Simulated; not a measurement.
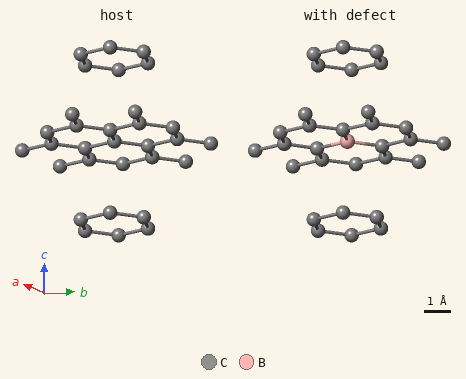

Left: perfect C. Right: the same region with one point defect, after relaxing the atoms in a supercell of 36 sites. The picture is a ball-and-stick view of the atoms within 3.8 Å of one point, seen from a free direction.

Theory: DFT, PBE, plane-wave PAW, default files, scalar-relativistic. Settings: plane-wave cutoff 420 eV; k-point mesh 3 × 3 × 3; occupations fermi dirac; smearing width 0.01 eV; no spin polarisation. A uniform background neutralises the charged cell. The axes drawn are those of the host's conventional cell.

Q: What kind of defect was made?

A: A carbon atom is replaced by boron.

The charge state of the cell is −1.

Q: How does the lattice respond?

A: In the host the C atom has 3 C at 1.43 Å; the B atom ends with 3 C at 1.48 Å. Of the host's atoms, a carbon atom moves furthest from its site, by 0.05 Å.

Limits of the set-up: the periodic images lie only 6.8 Å apart, so the values are limited by the cell's size; the cell is charged, on a uniform background, and energies carry no finite-size correction.

Time and hardware: the run behind this (36 atoms in its input) took 2.2 min on one thread of Arm Neoverse V1, with a peak memory of 0.65 GiB. Launch command: `dft run input.yaml --threads 1 --pin off --max-ram 3072MiB --backend cpu --events-out ev --progress --plain --runs-dir out`. The machine was shared, and the program was a development build.
